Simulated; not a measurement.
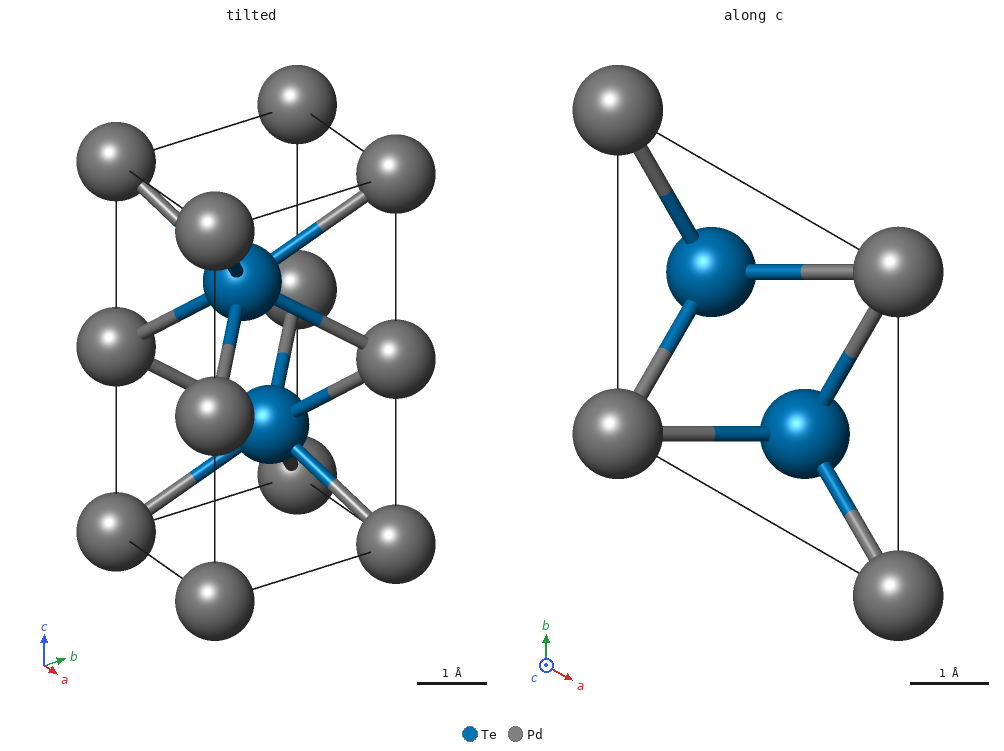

Crystal structure, ball-and-stick style, seen slightly off an axis and along the c axis. The conventional unit cell is outlined; an atom on or near a face, edge or corner is repeated at each equivalent position. Cell: a = 4.16 Å, b = 4.16 Å, c = 5.62 Å, α = 90.00°, β = 90.00°, γ = 120.00°.

Starting structure: a structure as deposited in the Crystallography Open Database. Earlier steps of the study may have refined or changed the cell and positions. It went into a calculation with the program.

**Summary of the structure:**

Composition: TePd. The lattice is primitive hexagonal and the space group P6_3/mmc (No. 194). Type of structure: nickel arsenide (NiAs) type. With Z = 2, the cell contains 2 Te, 2 Pd. The coordination shell of Te holds six Pd at about 2.8 Å. Pd is linked to six Te in a distorted octahedral arrangement at about 2.8 Å. Some metal-metal contacts may not be counted. The bonds build a three-dimensional framework.

Computational set-up: DFT PBEsol, scalar-relativistic, plane waves, PAW, a kinetic-energy cutoff of 420 eV, the zone sampled with 12×12×8 points, Gaussian smearing of 0.1 eV, no spin polarisation.

**Is the electronic structure metallic or gapped?**

No gap: in this calculation bands cross the Fermi level.

**List the Bader charges.**

Te +0.22 e; Pd -0.22 e.

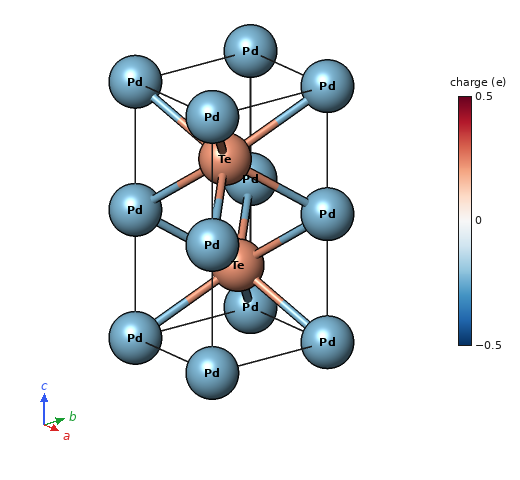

The atoms coloured by those charges. The run's cell of 4 atoms is drawn.

**Is the structure in equilibrium?**

Yes. All forces vanish to within 0.01 eV/Å. The pressure is 0.0 GPa, close to zero.

A run of the PBEsol single point behind this (4 atoms in its input) needed 78 s of wall time on one thread of Arm Neoverse V2, with a peak memory of 0.74 GiB. The command was `dft run input.yaml --threads 1 --pin off --max-ram 2560MiB --backend cpu --events-out ev --progress --plain --runs-dir out`. The host was shared, and the program was a development build.
